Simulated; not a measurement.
## Run report: Ni2Si, single-point calculation (part 2 of 2)

Continued. System: Ni2Si (slab, 24 atoms in the cell). Method: DFT PBEsol, scalar-relativistic, plane waves, PAW, no spin polarisation; cutoff 420 eV, 9×7×1 k-mesh, Gaussian smearing of 0.1 eV. The structure derives from an entry of the Crystallography Open Database. It belongs to a series of runs on one base structure; here: (1 0 0) slab cut from the bulk.

Geometry of the input (Å; fractional positions):
```
3.8685  0.0000  0.0000
0.0000  4.9170  0.0000
0.0000  0.0000  27.2840
Si 0.0000  0.7500  0.2749
Ni 0.0000  0.2500  0.2749
Ni 0.5000  0.0000  0.3158
Ni 0.5000  0.5000  0.3158
Si 0.0000  0.2500  0.3567
Ni 0.0000  0.7500  0.3567
Si 0.5000  0.7500  0.3977
Ni 0.5000  0.2500  0.3977
Ni 0.0000  0.0000  0.4386
Ni 0.0000  0.5000  0.4386
Si 0.5000  0.2500  0.4795
Ni 0.5000  0.7500  0.4795
Si 0.0000  0.7500  0.5205
Ni 0.0000  0.2500  0.5205
Ni 0.5000  0.0000  0.5614
Ni 0.5000  0.5000  0.5614
Si 0.0000  0.2500  0.6023
Ni 0.0000  0.7500  0.6023
Si 0.5000  0.7500  0.6433
Ni 0.5000  0.2500  0.6433
Ni 0.0000  0.0000  0.6842
Ni 0.0000  0.5000  0.6842
Si 0.5000  0.2500  0.7251
Ni 0.5000  0.7500  0.7251
```

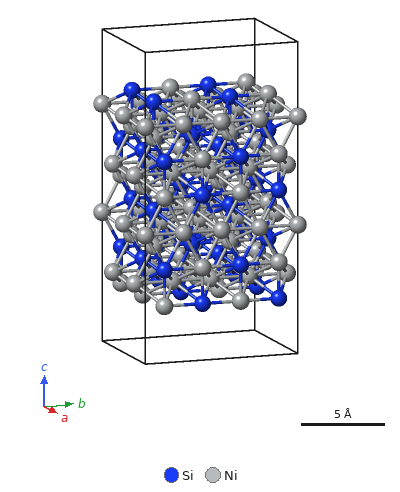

*The structure as given in the input (ball-and-stick view of the 2 × 2 repeat of the cell, with the vacuum cut short, seen slightly off an axis). An atom can appear more than once, as a periodic image.*

### Output, continued
```
  k-point 1: bands = ["-97.1184", "-97.1179", "-97.0683", "-97.0683", "-97.0502", "-97.0502", "-96.8587", "-96.8584", "-96.8466", "-96.8465", "-96.6952", "-96.6952", "-96.6830", "-96.6830", "-96.3460", "-96.3460", "-57.7425", "-57.7404", "-57.7231", "-57.7197", "-57.7072", "-57.7071", "-57.7019", "-57.7018", "-57.6542", "-57.6541", "-57.6449", "-57.6448", "-57.6067", "-57.6001", "-57.5588", "-57.5587", "-57.5084", "-57.5083", "-57.4963", "-57.4928", "-57.3998", "-57.3976", "-57.3938", "-57.3926",
      "-57.3898", "-57.3884", "-57.3884", "-57.3873", "-57.3729", "-57.3727", "-57.3238", "-57.3238", "-57.3131", "-57.3131", "-57.3021", "-57.3021", "-57.2066", "-57.2066", "-57.1471", "-57.1471", "-57.1379", "-57.1379", "-57.0903", "-57.0903", "-56.8821", "-56.8821", "-56.7380", "-56.7380", "-6.3310", "-5.7236", "-4.8436", "-3.3781", "-2.6992", "-2.6351", "-2.1839", "-2.0341", "-0.5070", "0.1275", "0.1297", "0.5080", "0.6221", "0.7586", "1.0865", "1.2246",
      "1.4223", "1.5225", "1.5818", "1.7604", "1.8774", "1.9453", "1.9891", "2.1413", "2.2046", "2.2223", "2.3178", "2.3225", "2.3657", "2.5252", "2.5575", "2.6641", "2.7619", "2.7985", "2.8272", "2.8393", "2.8909", "2.9076", "2.9479", "3.0139", "3.1231", "3.2859", "3.3103", "3.4465", "3.6436", "3.7010", "3.7507", "3.7758", "3.8745", "3.9064", "3.9145", "3.9425", "4.0681", "4.0942", "4.1021", "4.2041",
      "4.2072", "4.2726", "4.2974", "4.3586", "4.3614", "4.3684", "4.4274", "4.5418", "4.6278", "4.6360", "4.6644", "4.7247", "4.7364", "4.7453", "4.7725", "4.8283", "4.8635", "4.9028", "4.9523", "4.9832", "5.0309", "5.0465", "5.1047", "5.1140", "5.2085", "5.2548", "5.3147", "5.3393", "5.3777", "5.3794", "5.4306", "5.4309", "5.4851", "5.6221", "5.6672", "5.7071", "5.7918", "5.9863", "6.1792", "6.3801",
      "6.5045", "6.7571", "6.8132", "7.0070", "7.9187", "7.9435", "8.1744", "8.2000", "8.5996", "8.8498", "9.0052", "9.0915", "9.2970", "9.4694", "9.5279", "9.5528", "9.6180", "9.7849", "10.0484", "10.1102", "10.2289", "10.3497", "10.6079", "11.1409", "11.1666", "11.2204", "11.3115", "11.5916", "11.6552", "11.7352", "12.3600", "12.4931"]
  k-point 2: bands = ["-97.1183", "-97.1180", "-97.0683", "-97.0683", "-97.0502", "-97.0502", "-96.8568", "-96.8566", "-96.8484", "-96.8484", "-96.6933", "-96.6933", "-96.6849", "-96.6849", "-96.3460", "-96.3460", "-57.7419", "-57.7405", "-57.7222", "-57.7198", "-57.7069", "-57.7069", "-57.7025", "-57.7023", "-57.6538", "-57.6538", "-57.6448", "-57.6447", "-57.6058", "-57.6012", "-57.5588", "-57.5587", "-57.5088", "-57.5088", "-57.4777", "-57.4751", "-57.3983", "-57.3974", "-57.3961", "-57.3956",
      "-57.3930", "-57.3920", "-57.3893", "-57.3891", "-57.3860", "-57.3837", "-57.3119", "-57.3119", "-57.3056", "-57.3056", "-57.3034", "-57.3034", "-57.2243", "-57.2243", "-57.1464", "-57.1464", "-57.1387", "-57.1387", "-57.0911", "-57.0911", "-56.8820", "-56.8820", "-56.7380", "-56.7380", "-5.9617", "-5.3645", "-4.5064", "-3.6053", "-3.1586", "-3.1209", "-2.4637", "-2.3645", "-0.6017", "-0.2784", "0.0839", "0.4642", "0.6460", "0.9089", "1.1616", "1.3378",
      "1.4813", "1.4815", "1.5381", "1.7161", "1.8908", "1.9479", "1.9697", "1.9933", "2.1667", "2.1711", "2.3501", "2.4332", "2.4615", "2.5956", "2.7118", "2.7418", "2.8191", "2.8671", "2.8807", "2.9118", "2.9127", "2.9398", "2.9513", "3.1240", "3.2239", "3.3540", "3.4037", "3.4690", "3.5337", "3.6099", "3.6137", "3.6180", "3.6933", "3.9022", "3.9114", "3.9532", "3.9565", "4.0419", "4.1460", "4.1719",
      "4.1937", "4.2577", "4.2651", "4.2683", "4.4568", "4.4810", "4.5015", "4.6066", "4.6141", "4.6258", "4.6796", "4.6816", "4.7327", "4.7329", "4.7721", "4.7801", "4.8318", "4.8628", "4.8736", "4.9600", "4.9777", "5.0130", "5.0403", "5.0436", "5.1454", "5.1653", "5.2260", "5.2322", "5.2874", "5.3114", "5.3321", "5.3714", "5.4735", "5.6199", "5.6211", "5.8060", "5.8642", "6.2280", "6.5542", "6.6702",
      "6.9421", "7.3902", "7.4158", "7.4368", "8.1707", "8.2778", "8.4341", "8.5116", "8.6573", "8.9765", "9.0403", "9.0733", "9.1354", "9.1813", "9.5685", "9.6423", "9.7241", "9.8564", "9.9488", "10.0181", "10.3985", "10.4952", "10.8570", "11.0957", "11.1277", "11.1815", "11.4376", "11.6142", "11.6497", "11.7340", "11.8598", "12.2940"]
  k-point 19: bands = ["-97.1180", "-97.1180", "-97.0682", "-97.0682", "-97.0500", "-97.0500", "-96.8542", "-96.8542", "-96.8512", "-96.8512", "-96.6906", "-96.6906", "-96.6876", "-96.6876", "-96.3461", "-96.3461", "-57.7417", "-57.7416", "-57.7216", "-57.7215", "-57.7066", "-57.7066", "-57.7039", "-57.7038", "-57.6545", "-57.6545", "-57.6455", "-57.6455", "-57.6048", "-57.6046", "-57.5605", "-57.5605", "-57.5113", "-57.5113", "-57.4496", "-57.4492", "-57.4213", "-57.4211", "-57.3937", "-57.3933",
      "-57.3929", "-57.3918", "-57.3899", "-57.3882", "-57.3864", "-57.3856", "-57.3103", "-57.3103", "-57.3066", "-57.3066", "-57.2792", "-57.2792", "-57.2501", "-57.2501", "-57.1423", "-57.1423", "-57.1383", "-57.1383", "-57.0942", "-57.0942", "-56.8815", "-56.8815", "-56.7378", "-56.7377", "-3.7255", "-3.3431", "-3.1363", "-3.0382", "-2.9940", "-2.8895", "-1.9909", "-1.9502", "-1.1179", "-1.0090", "-0.6897", "-0.5834", "-0.4248", "-0.2934", "0.6213", "0.7798",
      "1.0070", "1.1615", "1.4164", "1.4591", "1.7329", "1.7621", "2.0065", "2.0229", "2.1330", "2.1719", "2.2865", "2.2921", "2.6103", "2.6268", "2.8333", "2.8694", "2.9268", "2.9455", "3.0254", "3.0914", "3.1184", "3.1427", "3.1940", "3.2337", "3.3911", "3.4109", "3.4633", "3.4833", "3.5452", "3.5688", "3.6158", "3.6352", "3.6958", "3.7070", "3.8242", "3.8306", "3.9203", "3.9378", "3.9620", "3.9832",
      "4.0088", "4.0209", "4.0314", "4.0466", "4.1318", "4.2102", "4.3425", "4.3458", "4.3696", "4.3971", "4.4380", "4.4758", "4.5174", "4.5335", "4.5621", "4.5877", "4.6432", "4.6685", "4.6807", "4.7077", "4.8192", "4.8314", "4.8754", "4.9074", "4.9114", "4.9222", "4.9358", "4.9648", "4.9745", "4.9791", "5.0081", "5.0109", "5.3568", "5.3897", "5.5274", "5.5344", "5.6478", "5.7293", "5.7986", "5.8897",
      "6.1295", "6.3015", "6.4624", "6.5421", "6.6582", "7.0014", "7.1054", "7.1084", "7.3437", "7.8909", "7.9696", "8.2983", "9.6538", "9.8830", "10.1789", "10.2601", "10.6377", "10.8067", "11.1824", "11.2731", "11.7095", "11.7799", "11.9200", "12.0728", "12.2633", "12.2992", "12.6794", "12.8655", "12.8747", "13.0628", "13.2552", "13.4570"]
```

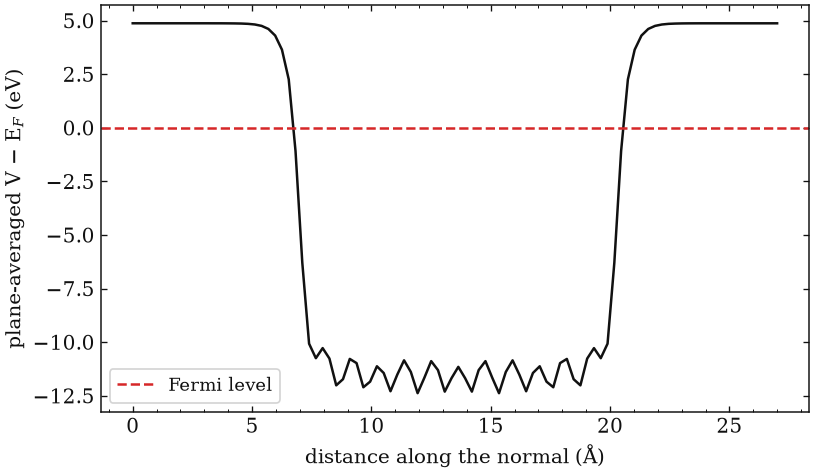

*Plane average of the electrostatic potential energy of an electron across the cell, from the Fermi level.*

The vacuum level lies 4.88 eV above the Fermi level.

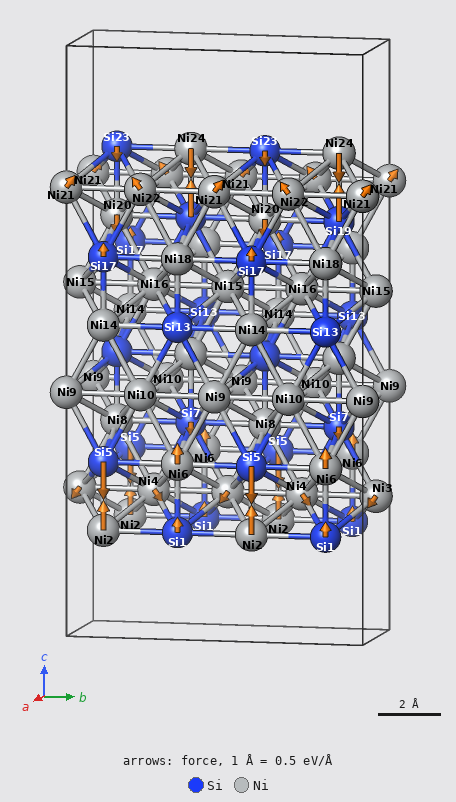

*Forces on the atoms as orange arrows (ball-and-stick view of the 1 × 2 repeat of the cell, with the vacuum cut short, seen slightly off an axis; atoms are numbered from 1 in the order of the input); the smallest are left out.*

The largest act on Si5, Si19 (0.63 eV/Å); Ni2, Ni24 (0.50 eV/Å); Ni6, Ni20 (0.35 eV/Å); Si1, Si23 (0.26 eV/Å), among others. The geometry is not a stationary point of this energy.

### Key numbers

| quantity | value |
| --- | --- |
| outcome | converged |
| electrons treated | 320 |
| free energy | −97859.7579 eV |
| work function, top face | 4.88 eV |
| work function, bottom face | 4.88 eV |
| Fermi energy | 6.180 eV |
| gap on the k-point mesh | none (metallic) |
| work function (upper face) | 4.88 eV |
| largest force (length of the vector) | 0.632 eV/Å |
| hardware | 4 threads of Intel Xeon (Granite Rapids), 32 GiB of memory available, shared host |
| wall time | 42 s (CPU time 2.7 min) |
| peak memory | 2.9 GiB |

### Notes

The run has no spin polarisation, so a magnetic state may lie lower.
